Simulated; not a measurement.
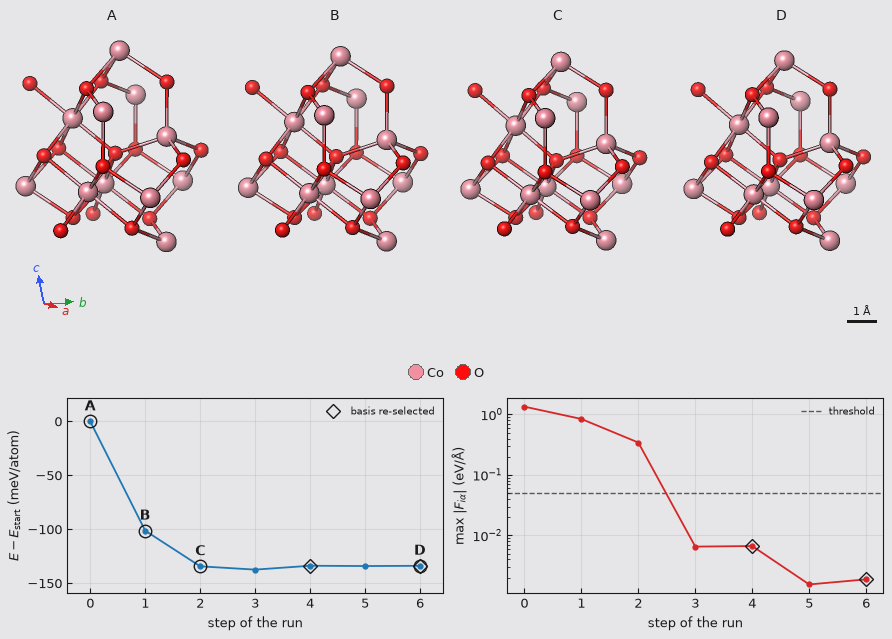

Frames of a relaxation of crystalline Co3O4 (set up in C2/m) (coarse preliminary run), marked on the history of the run. Style: ball-and-stick. Shown: the atoms within 4.2 Å of the atom that moves most (axes of the conventional cell (2 times the calculation's cell)), slightly off an axis. Lengths and directions refer to the drawn axes.

Computed with DFT PBEsol, scalar-relativistic, plane waves, PAW. Settings: plane-wave cutoff 420 eV; k-point mesh 4 × 4 × 4; occupations gaussian; smearing width 0.1 eV; collinear spin; cell and atoms relaxed; force threshold 0.05 eV/Å; at most 80 steps.

Describe the path.

After 4 accepted moves (6 points after the start) the energy has fallen by 134 meV per atom. Largest force component: 1.3 eV/Å at the start, 0.0019 eV/Å at the end. Pressure: −24.21 GPa at the start and −0.01 GPa at the end. At 2 points the geometry stayed and the basis and grid were re-selected for the new cell (energy shift of 3.6 meV per atom at most each time). The largest moves relative to the cell, 0.076 Å, are those of O atoms. By element the largest moves are O 0.076 Å, Co 0.041 Å. The volume changes by −12.1 %, with a 10.210 → 9.779 Å (−4.2 %), b 5.828 → 5.645 Å (−3.1 %), c 5.940 → 5.645 Å (−5.0 %), β 125.0° → 125.3°. Among the contacts that change: Co–O 2.052 → 1.902 Å, Co–O 2.025 → 1.902 Å, Co–O 1.969 → 1.902 Å, Co–O 1.931 → 1.901 Å. Among the angles between lasting bonds that change: Co–O–Co 92.2° → 95.8°, O–Co–O 87.3° → 83.9°, O–Co–O 92.7° → 96.1°. The space group (tolerance 0.01 Å) goes from C2/m (No. 12) to Fd-3m (No. 227). The run may lie on a higher electronic state than the lowest, so the end point isn't shown to be the ground-state structure. Energy changes below include the shifts from bases selected anew. From step 0 to 1: O atoms move most (0.03 Å), volume −6.6 %, energy −101 meV per atom. From step 1 to 2: O atoms move most (0.06 Å), volume −7.5 %, energy −33.0 meV per atom. From step 2 to 6: volume +1.8 %, energy +0.5 meV per atom.

```
step  E − E(0), meV/atom  largest force component, eV/Å  pressure, GPa  volume, Å³/atom                      note
   0                0.00                         1.3452         -24.21           10.339                          
   1             -101.22                         0.8416         -13.21            9.653                          
   2             -134.24                         0.3433           5.75            8.925                          
   3             -137.30                         0.0065          -0.18            9.120                          
   4             -133.71                         0.0067          -0.83            9.120  same geometry, new basis
   5             -133.98                         0.0015           0.01            9.088                          
   6             -133.76                         0.0019          -0.01            9.088  same geometry, new basis
```

Cost: the PBEsol cell relaxation behind this (14 atoms in its input) took 1.9 min on 4 threads of virtual AMD Turin (Zen 5), with a peak memory of 1 GiB. Launch command: `dft run input.yaml --threads 4 --pin off --max-ram 10240MiB --backend cpu --events-out ev --progress --plain --runs-dir out`. The host was shared, so the time is rough. The program was a development build.
